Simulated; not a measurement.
## Two runs on Ir

System: Ir (Immm, 1 atom in the cell).
Method of run 1: DFT PBE, scalar-relativistic, plane waves, PAW, no spin polarisation.

The structure derives from an entry of the Crystallography Open Database. Text and figures count atoms from 1; the logs count them from 0 in places.

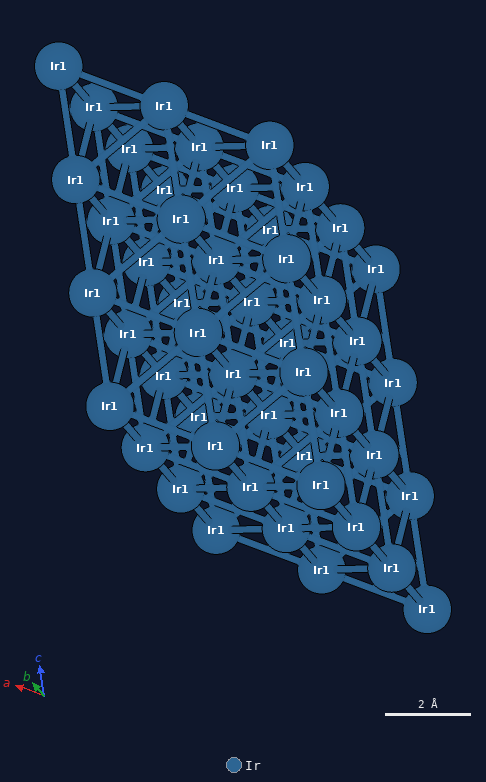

The structure as given in the input (ball-and-stick view of the reduced cell, repeated 2 × 3 × 3, seen at an oblique angle; atoms are numbered from 1 in the order of the input).

Input, run 1:
```yaml
crystal:
  lattice:
    - [0.0338682486, 1.935328493, 1.935328493]
    - [1.935328493, 0.0338682486, 1.935328493]
    - [1.9691967416, 1.9691967416, 0.0]
  atoms:
    - { symbol: Ir, position: [0.0, 0.0, 0.0] }
basis:
  ecutwfc: 420
kpoints:
  mp_grid: { grid: [26, 26, 26] }
hamiltonian:
  xc: pbe
scf:
  occupations: { method: gaussian, width: 0.15 }
output:
  forces: true
  stress: true
  eigenvalues: true
```

Launched with:
```bash
dft run input.yaml --threads 1 --pin off --max-ram 2560MiB --backend cpu --events-out ev --progress --plain --runs-dir out
```

Hardware: 1 thread of Intel Xeon @ 2.50GHz (Skylake/Cascade Lake), 32 GiB of memory available, shared host.

Output, shortened to warnings, some set-up lines, iterations and results (run 1):
```
Basis set: ecut = 420 eV, 283 PW (Γ), exchange–correlation on 40×40×40 points (8 copies of the dense FFT grid, shifted against one another)
Symmetry: 8 space group operations
k-points: 2471 of 17576
Initial density: superposition of atomic densities (neutral atoms: chi_scale 0, normalization atom), corrected by the library's trained network
[...]
SCF iter   1: F=—  HF=-11935.300555 eV  |F-HF|=—  |Δ(HF+E_count)|=         —  Δρ=4.04e-3  dr2=3.11e-4  ethr=1.77e-3  ⟨swp⟩=5.0  Hψ=155631  notcnv=0
SCF iter   2: F=—  HF=-11935.301218 eV  |F-HF|=—  |Δ(HF+E_count)|=   6.63e-4  Δρ=2.27e-3  dr2=1.08e-4  ethr=1.83e-6  ⟨swp⟩=2.3  Hψ=66211  notcnv=0
SCF iter   3: F=—  HF=-11935.301586 eV  |F-HF|=—  |Δ(HF+E_count)|=   3.68e-4  Δρ=4.76e-4  dr2=3.14e-5  ethr=6.37e-7  ⟨swp⟩=2.0  Hψ=42722  notcnv=0
SCF iter   4: F=—  HF=-11935.301575 eV  |F-HF|=—  |Δ(HF+E_count)|=   1.16e-5  Δρ=1.53e-4  dr2=2.12e-6  ethr=1.84e-7  ⟨swp⟩=2.5  Hψ=43723  notcnv=0
SCF iter   5: F=-11935.301574 eV  HF=-11935.301574 eV  |F-HF|=2.18e-8  |Δ(HF+E_count)|=   2.45e-7  Δρ=3.91e-5  dr2=8.37e-8  ethr=1.25e-8  ⟨swp⟩=2.3  Hψ=41051  notcnv=0
SCF iter   6: F=-11935.301574 eV  HF=-11935.301574 eV  |F-HF|=1.84e-10  |Δ(HF+E_count)|=   4.14e-8  Δρ=3.08e-6  dr2=6.32e-10  ethr=4.92e-10  ⟨swp⟩=3.2  Hψ=112806  notcnv=0
SCF 1 converged in 6 iterations: F = -11935.301574 eV  dr2 = 6.32e-10
SCF converged after 6 iterations
Free energy (F): -11935.301574 eV
Harris-Foulkes:  -11935.301574 eV  (|F-HF|=1.84e-10)
Internal energy: -11935.291854 eV  (E = F + TS)
E sigma→0 (E₀):  -11935.296714 eV
Entropy (-TS):   -0.009720 eV (-9.720 meV/atom)
Fermi energy:    25.029773 eV
--- Per-component energies (eV) ---
  E_band       = -93.712190
  E_kinetic    = 622.487927
  E_local      = -1091.995831  (includes V_loc(G=0)·N_el)
  E_nonlocal   = 72.539267
  E_hartree    = 417.485988
  E_xc         = -267.852015
  E_vxc        = -299.942871  (∫ρ·V_xc dr)
  E_paw        = -9223.334260  (= ΣΔE_a)
  E_vpaw       = -231.772949  (= ΣTr[D̂ρ^β])
  E_aug_tail   = 0.000055  (compensation charges beyond the density's cutoff)
  E_ewald      = -2464.622985
  E_smearing   = -0.009720  (= −TS)
  E_closure    = 0.000000  (closes the sum)
  Σ components = -11935.301574   (vs F -11935.301574, Δ=0.00e0)
--- Forces (eV/Å), atoms counted from 1 ---
  atom   1  Ir     0.00000000     0.00000000    -0.00000000
  max |Σ_I F_I| component: 1.54e-32 eV/Å
--- Stress (GPa, compression-positive) ---
        0.899236      -9.094572       0.000000
       -9.094572       0.899236      -0.000000
        0.000000      -0.000000       0.005887
  P = ⅓ Tr σ = 0.6015 GPa (6.015 kbar)
```

The input of run 2 differs as follows (lines with − go, lines with + come):
```diff
-  ecutwfc: 420
+  ecutwfc: "36.7 Ry"
+  pseudopotentials: { kind: nc }
```

How does run 2 compare with run 1?

The total energies belong to different models, so their difference says nothing on which is more stable or more accurate. The pressure goes from 0.60 to 1.26 GPa. The number of SCF iterations is the same. The plane waves at Γ go from 283 to 343.

Output, shortened to warnings, some set-up lines, iterations and results (run 2):
```
Warning: basis.ecutwfc = 499.3289376138798 eV is below the records' recommended 925.187132 eV, and the density's cutoff is lower with it unless basis.ecutrho_ratio is high enough to keep the records' density cutoff: compare with a run at a higher cutoff
Basis set: ecut = 499.3289376138798 eV, 343 PW (Γ), exchange–correlation on 40×40×48 points (8 copies of the dense FFT grid, shifted against one another)
Symmetry: 8 space group operations
k-points: 2471 of 17576
Initial density: superposition of atomic densities (chi_scale 0.1, normalization cell)
[...]
SCF iter   1: F=—  HF=-3591.112453 eV  |F-HF|=—  |Δ(HF+E_count)|=         —  Δρ=5.76e-2  dr2=2.79e-1  ethr=3.10e-3  ⟨swp⟩=4.8  Hψ=175775  notcnv=0
SCF iter   2: F=—  HF=-3591.047263 eV  |F-HF|=—  |Δ(HF+E_count)|=   6.52e-2  Δρ=2.80e-2  dr2=5.94e-2  ethr=1.64e-3  ⟨swp⟩=1.9  Hψ=60125  notcnv=0  defer=551
SCF iter   3: F=—  HF=-3591.036632 eV  |F-HF|=—  |Δ(HF+E_count)|=   1.06e-2  Δρ=3.03e-3  dr2=3.81e-4  ethr=3.50e-4  ⟨swp⟩=2.1  Hψ=45305  notcnv=0  defer=552
SCF iter   4: F=—  HF=-3591.036686 eV  |F-HF|=—  |Δ(HF+E_count)|=   5.40e-5  Δρ=2.46e-4  dr2=3.06e-6  ethr=2.24e-6  ⟨swp⟩=2.3  Hψ=51663  notcnv=0  defer=552
SCF iter   5: F=—  HF=-3591.036675 eV  |F-HF|=—  |Δ(HF+E_count)|=   1.02e-5  Δρ=7.23e-5  dr2=4.17e-7  ethr=5.88e-10  ⟨swp⟩=8.3  Hψ=189915  notcnv=0
SCF iter   6: F=-3591.036675 eV  HF=-3591.036675 eV  |F-HF|=1.57e-8  |Δ(HF+E_count)|=   1.56e-7  Δρ=1.60e-5  dr2=2.07e-8  ethr=5.88e-10  ⟨swp⟩=4.5  Hψ=108322  notcnv=0
SCF 1 converged in 6 iterations: F = -3591.036675 eV  dr2 = 2.07e-8
SCF converged after 6 iterations
Free energy (F): -3591.036675 eV
Harris-Foulkes:  -3591.036675 eV  (|F-HF|=1.57e-8)
Internal energy: -3591.026845 eV  (E = F + TS)
E sigma→0 (E₀):  -3591.031760 eV
Entropy (-TS):   -0.009831 eV (-9.831 meV/atom)
Fermi energy:    25.133715 eV
--- Per-component energies (eV) ---
  E_band       = -91.654165
  E_kinetic    = 872.180929
  E_local      = -1496.008294  (includes V_loc(G=0)·N_el)
  E_nonlocal   = 161.809722
  E_hartree    = 403.227447
  E_xc         = -1067.613664
  E_vxc        = -436.086285  (∫ρ·V_xc dr)
  E_ewald      = -2464.622985
  E_smearing   = -0.009831  (= −TS)
  E_closure    = 0.000000  (closes the sum)
  Σ components = -3591.036675   (vs F -3591.036675, Δ=0.00e0)
--- Forces (eV/Å), atoms counted from 1 ---
  atom   1  Ir     0.00000000    -0.00000000    -0.00000000
  max |Σ_I F_I| component: 3.94e-31 eV/Å
--- Stress (GPa, compression-positive) ---
        1.573888      -9.095219       0.000000
       -9.095219       1.573888      -0.000000
        0.000000      -0.000000       0.627221
  P = ⅓ Tr σ = 1.2583 GPa (12.583 kbar)
```

The two runs side by side:

| quantity | run 1 | run 2 |
| --- | --- | --- |
| outcome | converged | converged |
| free energy per atom (eV) | −11935.3016 | −3591.0367 |
| energy per atom, smearing taken to zero (eV) | −11935.2967 | −3591.0318 |
| gap on the mesh (eV) | 0.00 | 0.00 |
| pressure (GPa) | 0.60 | 1.26 |
| largest force (eV/Å) | 0.000 | 0.000 |
| SCF iterations | 6 | 6 |
| irreducible k-points | 2471 | 2471 |
| plane waves at Γ | 283 | 343 |
| wall time (shared host) | 26 s | 35 s |

For both runs: Spin–orbit coupling is left out, which matters for Ir. For run 2: These settings are looser than, or depart from, a standard set-up, so the numbers are not reference values for this system. Warnings: the cutoff is below the recommended one.
